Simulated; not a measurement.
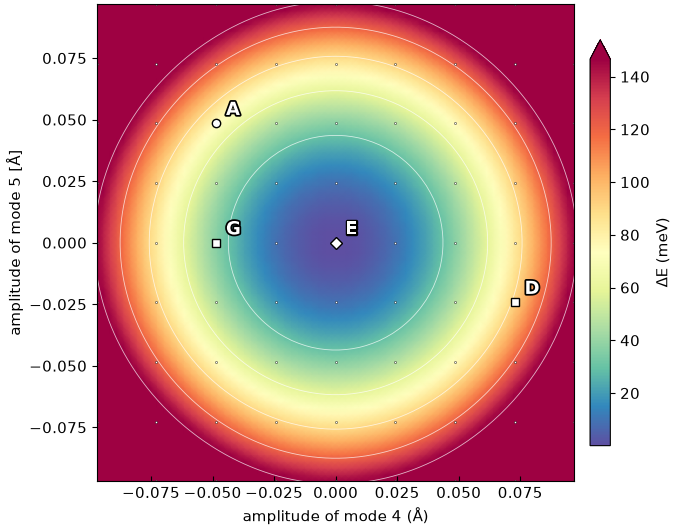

AlN (F-43m, No. 216; 2 atoms in the cell). 
- The energy is mapped over two normal modes frozen in (zone-centre modes of the 2-atom cell of this scan).
- The first coordinate is: amplitude of mode 4 (635 cm⁻¹), largest displacement; the second: amplitude of mode 5 (635 cm⁻¹), largest displacement.
- Nothing is relaxed (the cell and all other modes fixed).
- The grid has 9 × 9 points; 15 points were computed and 66 follow by symmetry.
- Points are written as (first, second).
- Energies are in meV per cell, from the lowest grid point.
- All numbers below come from an electronic-structure code, DFT PBE, scalar-relativistic, plane waves, PAW. Settings: cutoff 520 eV, k-mesh 10×10×10, gaussian smearing 0.05 eV, no spin polarisation.

In the figure: a smooth colour map with a few white contour lines, dots at the grid points, one colour for all values above the top of the scale, lettered points. Between grid points the surface is interpolated.

Q: Is A the lowest point of the computed grid?

A: No. A lies 75 meV above the lowest grid point, which is at (0.000 Å, 0.000 Å).

Q: Rank the lettered points by energy, lowest first.

A: E (0 meV), G (37 meV), A (75 meV), D (93 meV).

PAW datasets: the set soft_1.

Timing: the run behind this (2 atoms in its input) took 3.4 min (wall time) on one thread of Arm Neoverse N1. The command was `dft run input.yaml --threads 1 --pin off --max-ram 2048MiB --backend cpu --events-out ev --progress --plain --runs-dir out`. The host was shared, so the time is rough. The program was a development build.
